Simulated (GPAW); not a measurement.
```yaml
crystal:
  lattice:
    - [3.94945, 0.00000, 0.00000]
    - [0.00000, 3.94945, 0.00000]
    - [0.00000, 0.00000, 6.02812]
  atoms:
    - { symbol: O, position: [0.33480, 0.25000, 0.62500] }
    - { symbol: O, position: [0.83480, 0.75000, 0.12500] }
    - { symbol: O, position: [0.16520, 0.25000, 0.12500] }
    - { symbol: O, position: [0.66520, 0.75000, 0.62500] }
    - { symbol: O, position: [0.25000, 0.66520, 0.37500] }
    - { symbol: O, position: [0.75000, 0.16520, 0.87500] }
    - { symbol: O, position: [0.75000, 0.33480, 0.37500] }
    - { symbol: O, position: [0.25000, 0.83480, 0.87500] }
    - { symbol: C, position: [0.00000, 0.00000, 0.00000] }
    - { symbol: C, position: [0.50000, 0.50000, 0.50000] }
    - { symbol: C, position: [0.00000, 0.50000, 0.25000] }
    - { symbol: C, position: [0.50000, 0.00000, 0.75000] }
```

Space group I-42d; a cell that goes back to a database of computed crystals (as listed there, or changed since), not necessarily the ambient phase; computed pressure about −6 GPa in this cell.

The calculation used Kohn-Sham DFT of a periodic cell, PBEsol, PAW data sets made by gpaw-setup for the functional in GPAW.

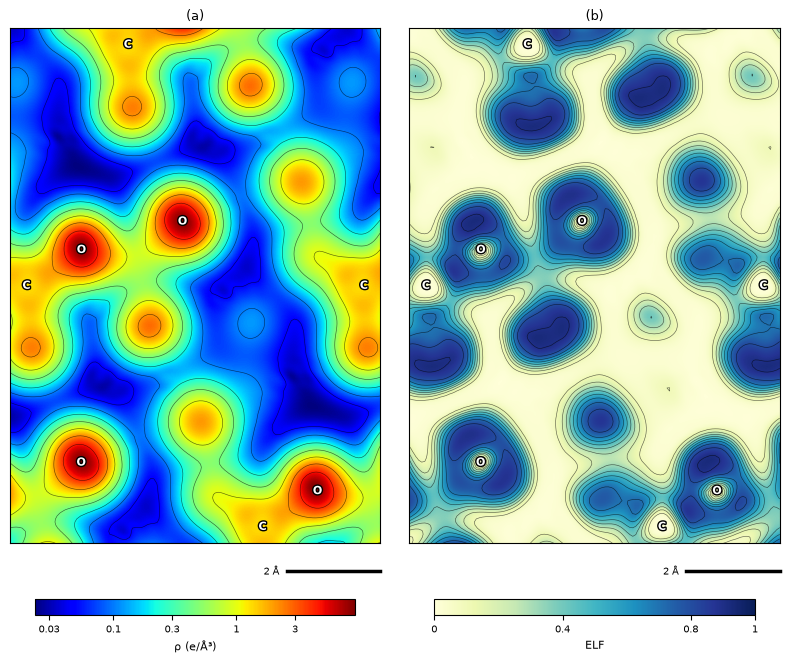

CO$_{2}$. (a) valence charge density (pseudo); (b) ELF on the (111) plane of the conventional cell.

Q: Read the bonding off the picture.

A: The section cuts through O and C sites. Atoms just off the plane (O, 0.5 Å away and C, 0.6 Å away) can leave unmarked features too. C–O (1.40 Å): ρ is about 2.1 e/Å³ halfway; the ELF peaks at about 0.85 between the atoms: a shared but strongly polarised pair. Between the atoms the lowest density in this plane is 0.02 e/Å³. The ELF also peaks beside O, away from the bonds: lone-pair regions.

Cost: the PBEsol single point behind this (6 atoms in its input) took 2.4 min (wall time) on one thread of Arm Neoverse V2. The host was shared with other jobs, which can slow a run.
